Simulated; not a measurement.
# What a change does: single-point calculation on SnO2

System: SnO2 (Amm2, 6 atoms in the cell).
Method of run A: DFT r2SCAN, scalar-relativistic, plane waves, PAW, no spin polarisation.

The structure derives from an entry of the Crystallography Open Database. Text and figures count atoms from 1; the logs count them from 0 in places.

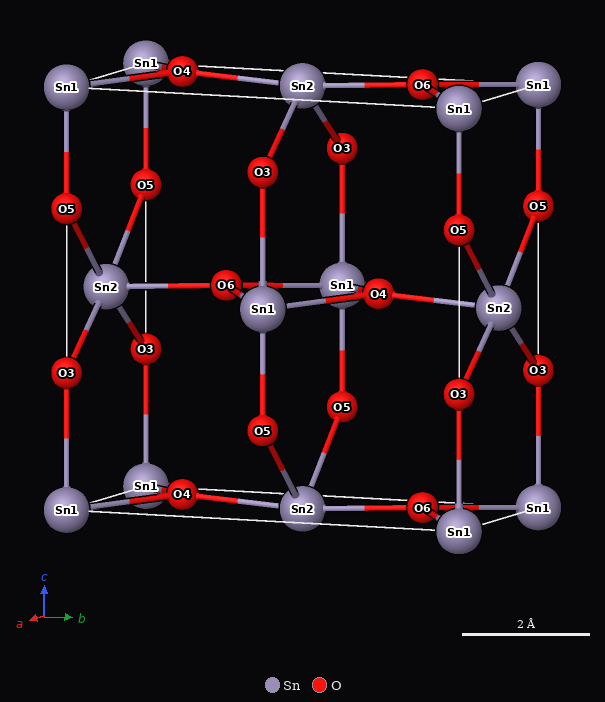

The structure as given in the input (ball-and-stick view of the cell 2 times as large as that of the calculation, set on its symmetry axes, seen slightly off an axis; atoms are numbered from 1 in the order of the input). An atom can appear more than once, as a periodic image.

The input, run A:
```yaml
crystal:
  lattice:
    - [4.7602164773, 0.0, 0.0]
    - [0.0, 4.7602164773, 0.0]
    - [0.0, 0.0, 3.2005650988]
  atoms:
    - { symbol: Sn, position: [0.0, 0.0, 0.0] }
    - { symbol: Sn, position: [0.5, 0.5, 0.5] }
    - { symbol: O, position: [0.3244616345, 0.3244616345, 0.0] }
    - { symbol: O, position: [0.2126746377, 0.8244616345, 0.5] }
    - { symbol: O, position: [0.7126746377, 0.7126746377, 0.0] }
    - { symbol: O, position: [0.8244616345, 0.2126746377, 0.5] }
basis:
  ecutwfc: 500
kpoints:
  mp_grid: { grid: [6, 6, 8] }
hamiltonian:
  xc: r2scan
scf:
  occupations: { method: gaussian, width: 0.05 }
output:
  forces: true
  stress: true
  eigenvalues: true
```

Launched with:
```bash
dft run input.yaml --threads 1 --pin off --max-ram 2560MiB --backend cpu --events-out ev --progress --plain --runs-dir out
```

Hardware: 1 thread of Arm Neoverse V1, 24 GiB of memory available, shared host.

Output, shortened to warnings, some set-up lines, iterations and results (run A):
```
Basis set: ecut = 500 eV, 1867 PW (Γ), exchange–correlation on 144×144×96 points (64 copies of the dense FFT grid, shifted against one another)
Symmetry: 4 space group operations
k-points: 65 of 288 (time reversal used)
Initial density: superposition of atomic densities (neutral atoms: chi_scale 0, normalization atom), corrected by the library's trained network
[...]
SCF iter   1: F=—  HF=-14352.086837 eV  |F-HF|=—  |Δ(HF+E_count)|=         —  Δρ=1.04e-2  dr2=5.76e-2  dr2_τ=2.76e-1  ethr=1.77e-3  ⟨swp⟩=6.0  Hψ=9113  notcnv=0  defer=11
SCF iter   2: F=—  HF=-14352.190997 eV  |F-HF|=—  |Δ(HF+E_count)|=   1.04e-1  Δρ=6.14e-3  dr2=1.50e-2  dr2_τ=1.04e-3  ethr=1.11e-4  ⟨swp⟩=2.0  Hψ=3915  notcnv=0  defer=115
SCF iter   3: F=—  HF=-14352.190118 eV  |F-HF|=—  |Δ(HF+E_count)|=   8.79e-4  Δρ=9.51e-4  dr2=5.91e-4  dr2_τ=1.15e-4  ethr=2.88e-5  ⟨swp⟩=1.0  Hψ=1965  notcnv=0  defer=50
SCF iter   4: F=—  HF=-14352.190181 eV  |F-HF|=—  |Δ(HF+E_count)|=   6.31e-5  Δρ=3.73e-4  dr2=7.24e-5  dr2_τ=1.13e-5  ethr=1.14e-6  ⟨swp⟩=2.1  Hψ=2935  notcnv=0  defer=50
SCF iter   5: F=—  HF=-14352.190178 eV  |F-HF|=—  |Δ(HF+E_count)|=   3.56e-6  Δρ=1.14e-4  dr2=8.24e-6  dr2_τ=1.10e-6  ethr=1.39e-7  ⟨swp⟩=2.0  Hψ=2864  notcnv=0  defer=50
SCF iter   6: F=—  HF=-14352.190179 eV  |F-HF|=—  |Δ(HF+E_count)|=   1.62e-6  Δρ=4.15e-5  dr2=1.40e-6  dr2_τ=8.84e-8  ethr=1.59e-8  ⟨swp⟩=2.0  Hψ=2744  notcnv=0  defer=50
SCF iter   7: F=-14352.190179 eV  HF=-14352.190179 eV  |F-HF|=1.59e-8  |Δ(HF+E_count)|=   2.34e-7  Δρ=9.71e-6  dr2=6.84e-8  dr2_τ=8.17e-9  ethr=1.92e-10  ⟨swp⟩=8.0  Hψ=10188  …
SCF 1 converged in 7 iterations: F = -14352.190179 eV  dr2 = 6.84e-8
SCF converged after 7 iterations
Free energy (F): -14352.190179 eV
Harris-Foulkes:  -14352.190179 eV  (|F-HF|=1.59e-8)
Internal energy: -14352.190179 eV  (E = F + TS)
E sigma→0 (E₀):  -14352.190179 eV
Fermi energy:    9.757921 eV
--- Per-component energies (eV) ---
  E_band       = -165.222658
  E_kinetic    = 1086.413011
  E_local      = -2892.386786  (includes V_loc(G=0)·N_el)
  E_nonlocal   = 131.697585
  E_hartree    = 1505.059063
  E_xc         = -1035.996196
  E_vxc        = -622.929311  (∫ρ·V_xc dr)
  E_paw        = -8986.307225  (= ΣΔE_a)
  E_vpaw       = -917.461838  (= ΣTr[D̂ρ^β])
  E_aug_tail   = 0.003908  (compensation charges beyond the density's cutoff)
  E_vtau       = 39.317222  (kinetic-family band-sum trace: ∫τ·v_τ [+ j·A + Jᵃ·Aᵃ] dr)
  E_ewald      = -4162.016415
  E_core_change = 1.342876  (= ΣΔE_core)
  E_smearing   = -0.000000  (= −TS)
  E_closure    = -0.000000  (closes the sum)
  Σ components = -14352.190179   (vs F -14352.190179, Δ=0.00e0)
--- Forces (eV/Å), atoms counted from 1 ---
  atom   1  Sn     1.39947120     1.39947120     0.00000000
  atom   2  Sn     1.36571161     1.36571161     0.00000000
  atom   3  O     -1.14571508    -1.14571508     0.00000000
  atom   4  O     -0.00551331    -0.02958340     0.00000000
  atom   5  O     -1.58440547    -1.58440547     0.00000000
  atom   6  O     -0.02958340    -0.00551331     0.00000000
  max |Σ_I F_I| component: 3.44e-5 eV/Å
--- Stress (GPa, compression-positive) ---
        1.819246       2.548886       0.000000
        2.548886       1.819246       0.000000
        0.000000       0.000000       1.714965
  P = ⅓ Tr σ = 1.7845 GPa (17.845 kbar)
```

The input of run B differs as follows (lines with − go, lines with + come):
```diff
-    - { symbol: O, position: [0.3244616345, 0.3244616345, 0.0] }
-    - { symbol: O, position: [0.2126746377, 0.8244616345, 0.5] }
-    - { symbol: O, position: [0.7126746377, 0.7126746377, 0.0] }
-    - { symbol: O, position: [0.8244616345, 0.2126746377, 0.5] }
+    - { symbol: O, position: [0.2687572261, 0.2687572261, 0.0] }
+    - { symbol: O, position: [0.1569702293, 0.7687572261, 0.5] }
+    - { symbol: O, position: [0.6569702293, 0.6569702293, 0.0] }
+    - { symbol: O, position: [0.7687572261, 0.1569702293, 0.5] }
```

What does this change do to the results?

With the same functional and potentials, run B lies 132.5 meV per atom higher. The gap on the mesh goes from 1.78 to 1.84 eV. The pressure goes from 1.78 to 7.47 GPa. The largest force goes from 2.241 to 5.930 eV/Å. The number of SCF iterations is the same.

Output, shortened to warnings, some set-up lines, iterations and results (run B):
```
Basis set: ecut = 500 eV, 1867 PW (Γ), exchange–correlation on 144×144×96 points (64 copies of the dense FFT grid, shifted against one another)
Symmetry: 4 space group operations
k-points: 65 of 288 (time reversal used)
Initial density: superposition of atomic densities (neutral atoms: chi_scale 0, normalization atom), corrected by the library's trained network
[...]
SCF iter   1: F=—  HF=-14351.291464 eV  |F-HF|=—  |Δ(HF+E_count)|=         —  Δρ=1.06e-2  dr2=6.20e-2  dr2_τ=3.00e-1  ethr=1.77e-3  ⟨swp⟩=6.2  Hψ=9271  notcnv=0  defer=8
SCF iter   2: F=—  HF=-14351.395810 eV  |F-HF|=—  |Δ(HF+E_count)|=   1.04e-1  Δρ=6.18e-3  dr2=1.51e-2  dr2_τ=1.14e-3  ethr=1.19e-4  ⟨swp⟩=2.0  Hψ=3914  notcnv=0  defer=113
SCF iter   3: F=—  HF=-14351.395146 eV  |F-HF|=—  |Δ(HF+E_count)|=   6.64e-4  Δρ=1.14e-3  dr2=7.96e-4  dr2_τ=1.30e-4  ethr=2.91e-5  ⟨swp⟩=1.0  Hψ=1967  notcnv=0  defer=48
SCF iter   4: F=—  HF=-14351.395179 eV  |F-HF|=—  |Δ(HF+E_count)|=   3.27e-5  Δρ=4.19e-4  dr2=8.95e-5  dr2_τ=1.66e-5  ethr=1.53e-6  ⟨swp⟩=2.2  Hψ=2862  notcnv=0  defer=48
SCF iter   5: F=—  HF=-14351.395173 eV  |F-HF|=—  |Δ(HF+E_count)|=   5.99e-6  Δρ=1.20e-4  dr2=8.45e-6  dr2_τ=1.06e-6  ethr=1.72e-7  ⟨swp⟩=2.0  Hψ=2848  notcnv=0  defer=48
SCF iter   6: F=—  HF=-14351.395175 eV  |F-HF|=—  |Δ(HF+E_count)|=   2.82e-6  Δρ=4.01e-5  dr2=1.22e-6  dr2_τ=9.24e-8  ethr=1.63e-8  ⟨swp⟩=2.0  Hψ=2749  notcnv=0  defer=48
SCF iter   7: F=-14351.395175 eV  HF=-14351.395175 eV  |F-HF|=2.11e-8  |Δ(HF+E_count)|=   1.94e-7  Δρ=9.88e-6  dr2=7.17e-8  dr2_τ=7.96e-9  ethr=1.92e-10  ⟨swp⟩=7.8  Hψ=10395  …
SCF 1 converged in 7 iterations: F = -14351.395175 eV  dr2 = 7.17e-8
SCF converged after 7 iterations
Free energy (F): -14351.395175 eV
Harris-Foulkes:  -14351.395175 eV  (|F-HF|=2.11e-8)
Internal energy: -14351.395175 eV  (E = F + TS)
E sigma→0 (E₀):  -14351.395175 eV
Fermi energy:    9.739243 eV
--- Per-component energies (eV) ---
  E_band       = -165.963305
  E_kinetic    = 1088.463942
  E_local      = -2912.901007  (includes V_loc(G=0)·N_el)
  E_nonlocal   = 132.216569
  E_hartree    = 1513.983793
  E_xc         = -1036.562710
  E_vxc        = -623.692967  (∫ρ·V_xc dr)
  E_paw        = -8986.345214  (= ΣΔE_a)
  E_vpaw       = -917.406791  (= ΣTr[D̂ρ^β])
  E_aug_tail   = 0.003918  (compensation charges beyond the density's cutoff)
  E_vtau       = 39.379784  (kinetic-family band-sum trace: ∫τ·v_τ [+ j·A + Jᵃ·Aᵃ] dr)
  E_ewald      = -4151.597342
  E_core_change = 1.342876  (= ΣΔE_core)
  E_smearing   = -0.000000  (= −TS)
  E_closure    = -0.000000  (closes the sum)
  Σ components = -14351.395175   (vs F -14351.395175, Δ=0.00e0)
--- Forces (eV/Å), atoms counted from 1 ---
  atom   1  Sn    -3.77449570    -3.77449570     0.00000000
  atom   2  Sn    -2.69878234    -2.69878234     0.00000000
  atom   3  O      4.19288259     4.19288259     0.00000000
  atom   4  O      0.11232687     0.00616318     0.00000000
  atom   5  O      2.16196041     2.16196041     0.00000000
  atom   6  O      0.00616318     0.11232687     0.00000000
  max |Σ_I F_I| component: 5.50e-5 eV/Å
--- Stress (GPa, compression-positive) ---
        7.727012      10.436669       0.000000
       10.436669       7.727012       0.000000
        0.000000       0.000000       6.952612
  P = ⅓ Tr σ = 7.4689 GPa (74.689 kbar)
```

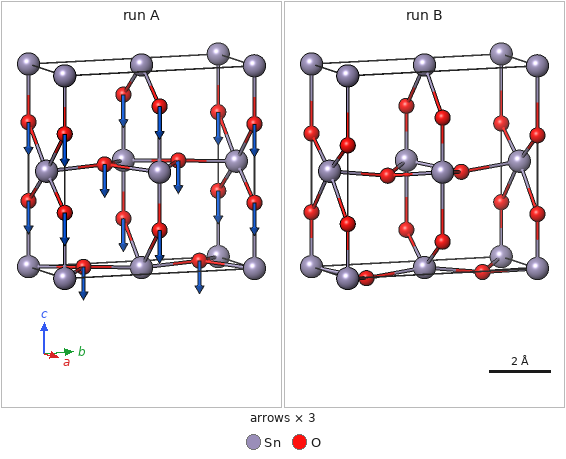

The two input geometries at one scale (ball-and-stick view of the cell 2 times as large as that of the calculation, set on its symmetry axes, seen slightly off an axis). The blue arrows on the first give the shifts of the atoms relative to the cell, magnified 3 times. The largest moves, 0.37 Å, are those of O atoms. Sn stays in place. The cell doesn't change. Among the contacts that change: O–Sn 2.184 → 1.809 Å, O–Sn 1.934 → 2.309 Å, O–Sn 1.989 → 2.233 Å, O–Sn 2.147 → 1.918 Å.

The two runs side by side:

| quantity | run A | run B |
| --- | --- | --- |
| outcome | converged | converged |
| free energy per atom (eV) | −2392.0317 | −2391.8992 |
| gap on the mesh (eV) | 1.78 | 1.84 |
| pressure (GPa) | 1.78 | 7.47 |
| largest force (eV/Å) | 2.241 | 5.930 |
| SCF iterations | 7 | 7 |
| irreducible k-points | 65 | 65 |
| plane waves at Γ | 1867 | 1867 |
| wall time (shared host) | 34 s | 34 s |

For run B: The cell is under a pressure of 7.5 GPa at this level, so it is not at its volume of zero pressure.
